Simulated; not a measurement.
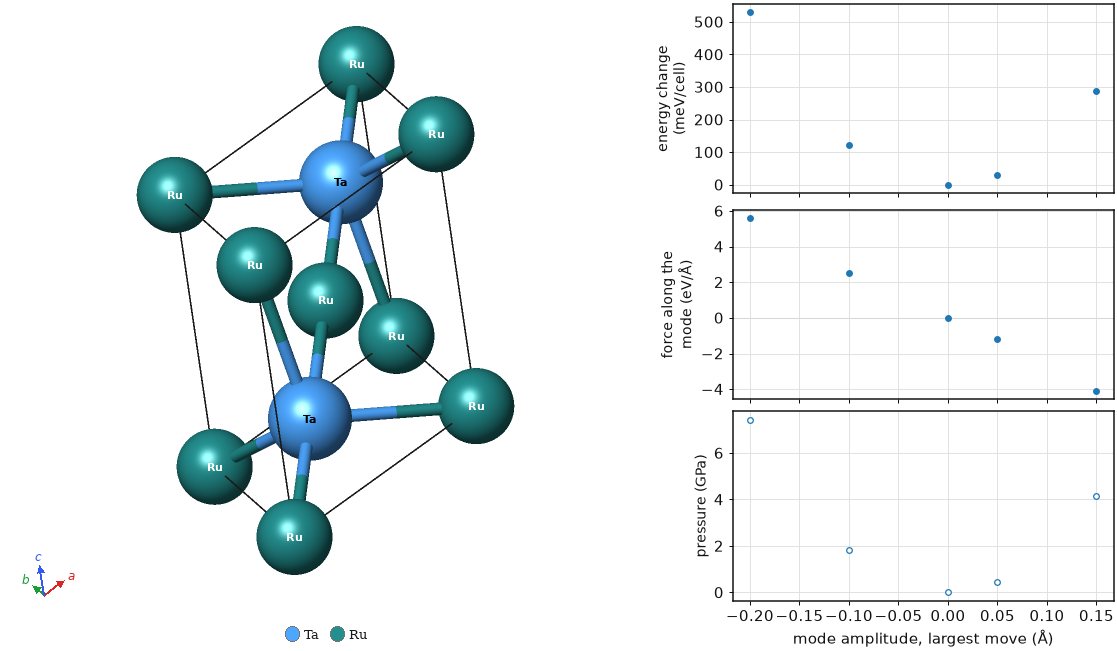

The plot gives the computed energy change, force along the mode and pressure against mode amplitude for TaRu, space group Pm-3m (No. 221). The cell is drawn beside the plot.

The given structure:
```
CELL_PARAMETERS angstrom
-3.15486 0.00000 -3.15486
0.00000 -3.15486 -3.15486
-3.15486 -3.15486 0.00000
ATOMIC_POSITIONS crystal
Ta 0.25000 0.25000 0.25000
Ta 0.75000 0.75000 0.75000
Ru 0.50000 0.50000 0.50000
Ru 0.00000 0.00000 0.00000
```

Displacement pattern for amplitude 1 (x, y, z for each atom, in the order of the cell):
```tsv
atom	x	y	z
Ta1	0.00	-0.56	0.00
Ta2	0.00	-0.56	0.00
Ru3	0.00	1.00	0.00
Ru4	0.00	1.00	0.00
```

How it was computed, with an electronic-structure code: a normal mode of the cell frozen into a crystal at growing amplitude, by plane-wave density functional theory with PAW datasets, free energies less that of the undisturbed cell, pressure positive in compression; scalar-relativistic. Level: r2SCAN, no spin polarisation.

```tsv
setting	value
wave cutoff	500 eV
k mesh	16×16×16
occupations	Gaussian
smearing width	0.15 eV
k shift	(0, 0, 0) (mesh steps)
start	relaxed
```

Does the undistorted structure sit at the bottom of the curve?

Answer. Yes: the energy rises on both sides of the starting structure, which is therefore a minimum along this path.

How does the force along the mode vary with mode amplitude?

Answer. It falls from 5.58 eV/Å at mode amplitude −0.20 Å to −4.09 eV/Å at 0.15 Å, and changes sign near 0.00 Å.

The computed values:

| mode amplitude, largest move (Å) | energy change (meV/cell) | force along the mode (eV/Å) | pressure (GPa) |
| --- | --- | --- | --- |
| −0.20 | 529.3 | 5.58 | 7.427 |
| −0.10 | 121.6 | 2.53 | 1.832 |
| 0.00 | 0.0 | 0.00 | 0.005 |
| 0.05 | 29.5 | −1.19 | 0.460 |
| 0.15 | 286.3 | −4.09 | 4.155 |

Run times: 5 of the runs behind this (r2SCAN single point; inputs of 4 atoms) took 22 to 74 s of wall time each (median 64 s), on 2 threads of Arm Neoverse V2. Launch command: `dft run input.yaml --threads 2 --pin off --max-ram 5120MiB --backend cpu --events-out ev --progress --plain --runs-dir out`. The hosts were shared, so the times are rough. The program was a development build.
